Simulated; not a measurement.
**Geometry relaxation of Ru (part 2 of 2)**

The same run, continued: Ru (slab, 9 atoms in the cell); DFT RPBE, scalar-relativistic, plane waves, PAW, no spin polarisation; cutoff 420 eV, 6×6×1 k-mesh, Gaussian smearing of 0.1 eV. The structure derives from an entry of the Crystallography Open Database. The input holds or restrains some coordinates.

Geometry of the input (Å; fractional positions):
```
4.7342  0.0000  0.0000
-2.3671  4.0999  0.0000
0.0000  0.0000  21.3165
Ru 0.3333  0.3333  0.3988
Ru 0.6667  0.0000  0.3988
Ru -0.0000  0.6667  0.3988
Ru 0.6667  0.6667  0.5000
Ru -0.0000  0.3333  0.5000
Ru 0.3333  0.0000  0.5000
Ru 0.3333  0.3333  0.6012
Ru 0.6667  0.0000  0.6012
Ru -0.0000  0.6667  0.6012
```

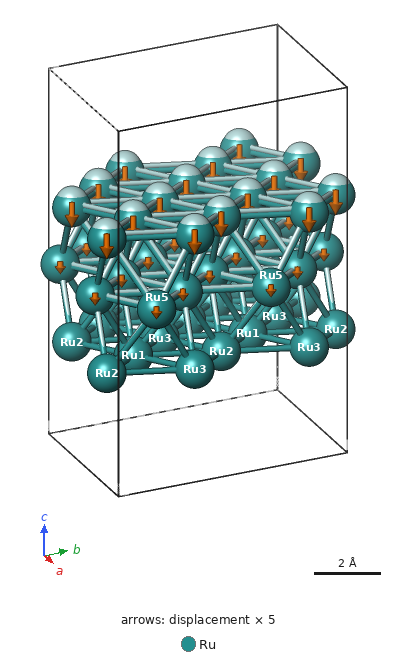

Start (faint) and end (solid) with the displacements as orange arrows, magnified 5 times (ball-and-stick view of the 2 × 2 repeat of the cell, with the vacuum cut short, seen slightly off an axis). The energy falls by 25.6 meV per atom in 3 geometry steps. Largest force component: 0.92 eV/Å at the start, 0.00044 eV/Å at the end. The largest moves, 0.16 Å, are those of Ru7, Ru8 and Ru9. The cell stays as it was. Distances before and after: Ru1–Ru4 2.674 → 2.610 Å. (Atoms are counted from 1 in the order of the input.)

```
SCF converged after 7 iterations
Free energy (F): -52968.210097 eV
Harris-Foulkes:  -52968.210097 eV  (|F-HF|=1.28e-8)
Internal energy: -52968.160875 eV  (E = F + TS)
E sigma→0 (E₀):  -52968.185486 eV
Entropy (-TS):   -0.049222 eV (-5.469 meV/atom)
Fermi energy:    3.696234 eV
Dipole field:    D = -0.000003 V/Å  (p = -0.000006 e·Å, saw-weighted, corrected)
Work function:   Φ+ = 4.7765 eV   Φ− = 4.7764 eV
Levels:          The Fermi level and band energies are counted from a zero that moves with the ramp; work functions are not
--- Per-component energies (eV) ---
  E_band       = -3307.386269
  E_kinetic    = 4615.453638
  E_local      = -188223.707418  (includes V_loc(G=0)·N_el)
  E_nonlocal   = 3085.338715
  E_hartree    = 90673.174083
  E_xc         = -1706.719906
  E_vxc        = -2138.464113  (∫ρ·V_xc dr)
  E_paw        = -31212.984278  (= ΣΔE_a)
  E_vpaw       = -1992.361989  (= ΣTr[D̂ρ^β])
  E_aug_tail   = -0.001525  (compensation charges beyond the density's cutoff)
  E_efield     = 0.000000  (sawtooth field / dipole correction)
  E_vefield    = -0.000032  (∫n·V_field dr)
  E_ewald      = 69802.187589
  E_core_change = -0.901774  (= ΣΔE_core)
  E_smearing   = -0.049222  (= −TS)
  E_closure    = -0.000000  (closes the sum)
  Σ components = -52968.210097   (vs F -52968.210097, Δ=0.00e0)
--- Forces (eV/Å), atoms counted from 1 ---
  atom   1  Ru     0.00000000     0.00000000     0.00075155
  atom   2  Ru    -0.00000000     0.00000000     0.00075155
  atom   3  Ru    -0.00000000     0.00000000     0.00075155
  atom   4  Ru    -0.00000000    -0.00000000    -0.00043665
  atom   5  Ru    -0.00000000    -0.00000000    -0.00043665
  atom   6  Ru    -0.00000000    -0.00000000    -0.00043665
  atom   7  Ru    -0.00000000     0.00000000    -0.00031503
  atom   8  Ru    -0.00000000    -0.00000000    -0.00031503
  atom   9  Ru    -0.00000000     0.00000000    -0.00031503
  max |Σ_I F_I| component: 3.97e-7 eV/Å
--- Band table (eV; the first three rows and the last of 7) ---
  k-point 0: bands = ["-69.7214", "-69.6051", "-69.6051", "-69.0596", "-69.0476", "-68.9549", "-68.9549", "-68.9548", "-68.9548", "-39.9685", "-39.8738", "-39.8738", "-39.8128", "-39.8128", "-39.7545", "-39.7545", "-39.3214", "-39.3214", "-39.1235", "-39.1235", "-39.1209", "-39.1209", "-39.1180", "-39.0838", "-39.0838", "-39.0123", "-39.0123", "-38.9944", "-38.9944", "-38.9156", "-38.9156", "-38.8721", "-38.6558", "-38.6558", "-38.6469", "-38.6469", "-3.5107", "-2.2264", "-1.8196", "-1.4615", "-1.4615", "-0.8213", "-0.8213", "-0.4284", "-0.4284", "-0.3342", "-0.3342", "-0.2602", "-0.2602", "0.7562", "0.7562", "1.1963", "1.1963", "1.2128", "1.2128", "1.3474", "1.4760", "1.5358", "1.5358", "1.5660", "1.5660", "1.5963", "1.5963", "1.5971", "1.5971", "1.8613", "1.8613", "2.7004", "2.7004", "2.9531", "2.9531", "3.3717", "4.1878", "4.1878", "4.2021", "4.2021", "4.2750", "4.2750", "4.2757", "4.2757", "4.7877", "4.7877", "4.8177", "4.8177", "4.9174", "8.1196", "8.4108"]
  k-point 1: bands = ["-69.7124", "-69.6106", "-69.6088", "-69.0514", "-69.0403", "-68.9598", "-68.9593", "-68.9581", "-68.9578", "-39.9558", "-39.9502", "-39.9254", "-39.7697", "-39.7686", "-39.7135", "-39.6962", "-39.4041", "-39.3377", "-39.2090", "-39.1790", "-39.1416", "-39.1273", "-39.0866", "-39.0140", "-39.0104", "-38.9844", "-38.9688", "-38.9374", "-38.9364", "-38.9235", "-38.9220", "-38.8870", "-38.7069", "-38.7035", "-38.6705", "-38.6604", "-3.1926", "-1.9692", "-1.6146", "-1.5046", "-1.4987", "-1.1716", "-0.9987", "-0.9843", "-0.7048", "-0.2660", "-0.1637", "-0.0888", "0.1833", "0.4342", "0.4834", "0.7123", "0.8187", "0.9993", "1.2559", "1.3127", "1.4316", "1.4940", "1.5431", "1.6023", "1.6303", "1.7088", "1.8267", "1.9200", "1.9751", "2.1153", "2.5267", "2.5634", "2.7451", "2.7638", "2.9033", "2.9908", "3.6971", "3.9378", "4.0724", "4.2043", "4.2237", "4.2625", "4.4710", "4.5830", "4.8608", "4.9004", "5.0276", "5.1345", "6.4537", "8.3772", "8.6845"]
  k-point 2: bands = ["-69.6882", "-69.6287", "-69.6151", "-69.0296", "-69.0210", "-68.9760", "-68.9737", "-68.9638", "-68.9629", "-40.0287", "-39.9025", "-39.8966", "-39.7996", "-39.7982", "-39.5889", "-39.5804", "-39.5567", "-39.3885", "-39.2825", "-39.1783", "-39.1526", "-39.1159", "-39.0385", "-38.9853", "-38.9637", "-38.9494", "-38.9440", "-38.9400", "-38.8694", "-38.8566", "-38.8566", "-38.8534", "-38.8423", "-38.8063", "-38.7129", "-38.7021", "-2.3742", "-1.9952", "-1.9156", "-1.4171", "-1.3908", "-1.3578", "-1.2156", "-0.8171", "-0.7584", "-0.4149", "-0.3842", "-0.0392", "0.0124", "0.0369", "0.1228", "0.4235", "0.6811", "0.9018", "1.1637", "1.2790", "1.4265", "1.4368", "1.4854", "1.6952", "1.6954", "1.8092", "1.8184", "2.0133", "2.3493", "2.4740", "2.6647", "2.7619", "2.9138", "3.0596", "3.1843", "3.4379", "3.7064", "3.8420", "4.0646", "4.1292", "4.4967", "4.5860", "4.7216", "4.7319", "4.9903", "5.0212", "5.2898", "5.9600", "6.3911", "7.1479", "7.6505"]
  k-point 6: bands = ["-69.6441", "-69.6441", "-69.6441", "-68.9899", "-68.9899", "-68.9899", "-68.9859", "-68.9859", "-68.9859", "-39.8878", "-39.8878", "-39.8878", "-39.8302", "-39.8302", "-39.8302", "-39.4518", "-39.4518", "-39.4518", "-39.1529", "-39.1529", "-39.1529", "-39.1175", "-39.1175", "-39.1175", "-38.9758", "-38.9758", "-38.9758", "-38.9154", "-38.9154", "-38.9154", "-38.7758", "-38.7758", "-38.7758", "-38.7559", "-38.7559", "-38.7559", "-2.0291", "-2.0291", "-2.0291", "-1.5277", "-1.5277", "-1.5277", "-1.3303", "-1.3303", "-1.3303", "-0.2829", "-0.2829", "-0.2829", "-0.0413", "-0.0413", "-0.0413", "1.2085", "1.2085", "1.2085", "1.2128", "1.2128", "1.2128", "1.4839", "1.4839", "1.4839", "2.5659", "2.5659", "2.5659", "2.7564", "2.7564", "2.7564", "2.9167", "2.9167", "2.9167", "3.9602", "3.9602", "3.9602", "4.0694", "4.0694", "4.0694", "4.1881", "4.1881", "4.1881", "4.4902", "4.4902", "4.4902", "4.7797", "4.7797", "4.7797", "5.1787", "5.1787", "5.1787"]
--- Relaxed structure (4 steps of the walk, 4 accepted, 0 SCFs on fresh bases) ---
  F+E_penalty+E_count = -52968.21009737 eV   max|allowed force component| = 4.367e-4 eV/Å
  atoms:
    - { symbol: Ru, position: [0.33333333333333337, 0.33333333333333337, 0.3987517049] }
    - { symbol: Ru, position: [0.6666666666666666, 0.0, 0.3987517049] }
    - { symbol: Ru, position: [5.551115123125783e-17, 0.6666666666666667, 0.3987517049] }
    - { symbol: Ru, position: [0.6666666666666667, 0.6666666666666667, 0.49625943931212446] }
    - { symbol: Ru, position: [2.7755575615628914e-17, 0.33333333333333337, 0.49625943931212446] }
    - { symbol: Ru, position: [0.3333333333333333, 6.232972959218772e-19, 0.49625943931212446] }
    - { symbol: Ru, position: [0.33333333333333337, 0.33333333333333337, 0.5937650348136039] }
    - { symbol: Ru, position: [0.6666666666666666, 1.2469510024823947e-18, 0.5937650348136039] }
    - { symbol: Ru, position: [5.551115123125783e-17, 0.6666666666666667, 0.5937650348136039] }
```

### Trajectory as extended XYZ (Å, eV, eV/Å), 4 frames, from step=1 to step=4
```
9
Lattice="4.7342 0.0000 0.0000 -2.3671 4.0999 0.0000 0.0000 0.0000 21.3165" Properties=species:S:1:pos:R:3:forces:R:3 step=1 energy=-52967.97968
Ru    0.7890    1.3666    8.5000    0.0000   0.0000   0.9173
Ru    3.1561    0.0000    8.5000    0.0000   0.0000   0.9173
Ru   -1.5781    2.7333    8.5000    0.0000   0.0000   0.9173
Ru    1.5781    2.7333   10.6583    0.0000   0.0000   0.0000
Ru   -0.7890    1.3666   10.6583    0.0000   0.0000   0.0000
Ru    1.5781    0.0000   10.6583    0.0000   0.0000   0.0000
Ru    0.7890    1.3666   12.8165    0.0000   0.0000  -0.9173
Ru    3.1561    0.0000   12.8165    0.0000   0.0000  -0.9173
Ru   -1.5781    2.7333   12.8165    0.0000   0.0000  -0.9173
9
Lattice="4.7342 0.0000 0.0000 -2.3671 4.0999 0.0000 0.0000 0.0000 21.3165" Properties=species:S:1:pos:R:3:forces:R:3 step=2 energy=-52968.19039
Ru    0.7890    1.3666    8.5000    0.0000   0.0000  -0.1111
Ru    3.1561    0.0000    8.5000    0.0000   0.0000  -0.1111
Ru   -1.5781    2.7333    8.5000    0.0000   0.0000  -0.1111
Ru    1.5781    2.7333   10.5740    0.0000   0.0000  -0.2854
Ru   -0.7890    1.3666   10.5740    0.0000   0.0000  -0.2854
Ru    1.5781    0.0000   10.5740    0.0000   0.0000  -0.2854
Ru    0.7890    1.3666   12.6201    0.0000   0.0000   0.3966
Ru    3.1561    0.0000   12.6201    0.0000   0.0000   0.3966
Ru   -1.5781    2.7333   12.6201    0.0000   0.0000   0.3966
9
Lattice="4.7342 0.0000 0.0000 -2.3671 4.0999 0.0000 0.0000 0.0000 21.3165" Properties=species:S:1:pos:R:3:forces:R:3 step=3 energy=-52968.20972
Ru    0.7890    1.3666    8.5000    0.0000   0.0000   0.0284
Ru    3.1561    0.0000    8.5000    0.0000   0.0000   0.0284
Ru   -1.5781    2.7333    8.5000    0.0000   0.0000   0.0284
Ru    1.5781    2.7333   10.5817    0.0000   0.0000  -0.0685
Ru   -0.7890    1.3666   10.5817    0.0000   0.0000  -0.0685
Ru    1.5781    0.0000   10.5817    0.0000   0.0000  -0.0685
Ru    0.7890    1.3666   12.6561    0.0000   0.0000   0.0402
Ru    3.1561    0.0000   12.6561    0.0000   0.0000   0.0402
Ru   -1.5781    2.7333   12.6561    0.0000   0.0000   0.0402
9
Lattice="4.7342 0.0000 0.0000 -2.3671 4.0999 0.0000 0.0000 0.0000 21.3165" Properties=species:S:1:pos:R:3:forces:R:3 step=4 energy=-52968.21010
Ru    0.7890    1.3666    8.5000    0.0000   0.0000   0.0008
Ru    3.1561    0.0000    8.5000    0.0000   0.0000   0.0008
Ru   -1.5781    2.7333    8.5000    0.0000   0.0000   0.0008
Ru    1.5781    2.7333   10.5785    0.0000   0.0000  -0.0004
Ru   -0.7890    1.3666   10.5785    0.0000   0.0000  -0.0004
Ru    1.5781    0.0000   10.5785    0.0000   0.0000  -0.0004
Ru    0.7890    1.3666   12.6570    0.0000   0.0000  -0.0003
Ru    3.1561    0.0000   12.6570    0.0000   0.0000  -0.0003
Ru   -1.5781    2.7333   12.6570    0.0000   0.0000  -0.0003
```

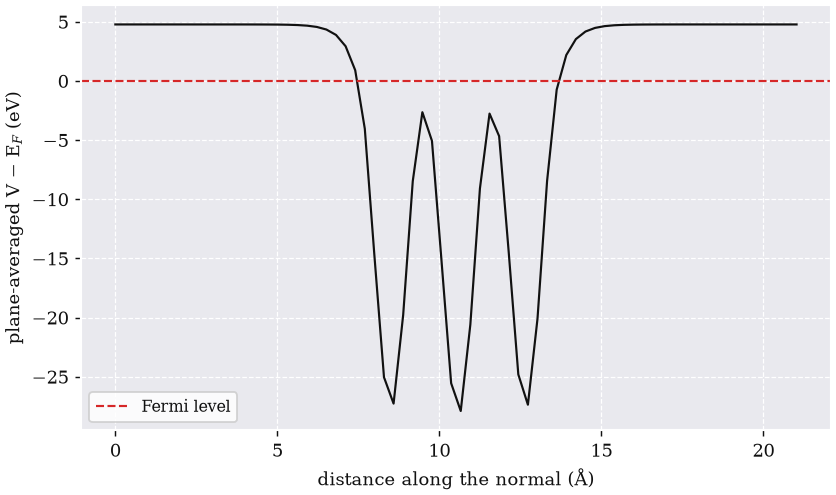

Plane average of the electrostatic potential energy of an electron across the cell, from the Fermi level. The vacuum level lies 4.78 eV above the Fermi level.

### Key numbers

```tsv
quantity	value
outcome	converged under the restraints of the input
electrons treated	144
free energy	−52968.2101 eV
work function, top face	4.78 eV
work function, bottom face	4.78 eV
Fermi energy	3.696 eV
gap on the k-point mesh	none (metallic)
final volume	413.75 Å³
work function (upper face)	4.78 eV
largest force (length of the vector) at the end, held atoms and coordinates included	0.001 eV/Å
wall time	25 s (CPU time 48 s)
peak memory	0.84 GiB
```

Hardware used: 2 threads of Intel Xeon Platinum 8488C (Sapphire Rapids). The host was shared, and the program was a development build.
